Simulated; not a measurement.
Read the following structure.

```cif
data_structure
_symmetry_space_group_name_H-M 'P 1'
_symmetry_Int_Tables_number 1
_cell_length_a 3.5912
_cell_length_b 3.5912
_cell_length_c 3.5912
_cell_angle_alpha 90.000
_cell_angle_beta 90.000
_cell_angle_gamma 90.000
_cell_volume 46.31
loop_
_atom_site_label
_atom_site_type_symbol
_atom_site_fract_x
_atom_site_fract_y
_atom_site_fract_z
_atom_site_occupancy
Cd1 Cd 0.50000 0.50000 0.50000 1
Ag1 Ag 0.00000 0.00000 0.00000 1
```

> Summarise the structure in words.

The solid is CdAg. The space group is Pm-3m (No. 221); the lattice is primitive cubic. Prototype: caesium chloride (CsCl, B2) type. Atoms per cell: 2 (1 Cd, 1 Ag). About every Cd there are eight Ag in a cubic arrangement at 3.11 Å. Ag is coordinated by eight Cd in a cubic arrangement at 3.11 Å. The bonds build a three-dimensional framework.

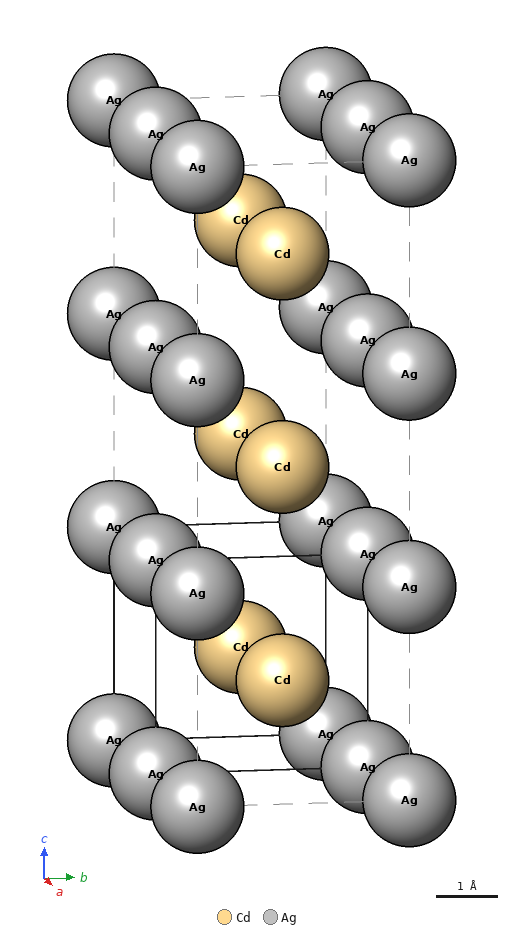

A spheres-only picture of a crystal structure, seen slightly off an axis. Solid lines give the conventional unit cell, repeated here 2×1×3 times.

It goes back to a structure as deposited in the Crystallography Open Database. Later steps of the study changed the cell or its atoms. The program was used for an electronic-structure calculation on it.

At this level of theory the cell isn't at rest (stretched, at -8 GPa), so its distances can differ from those at equilibrium, the more so the softer the solid.

The PBE single point behind this (2 atoms in its input) took 2.9 s of wall time on one thread (processor not recorded). The program was a development build.
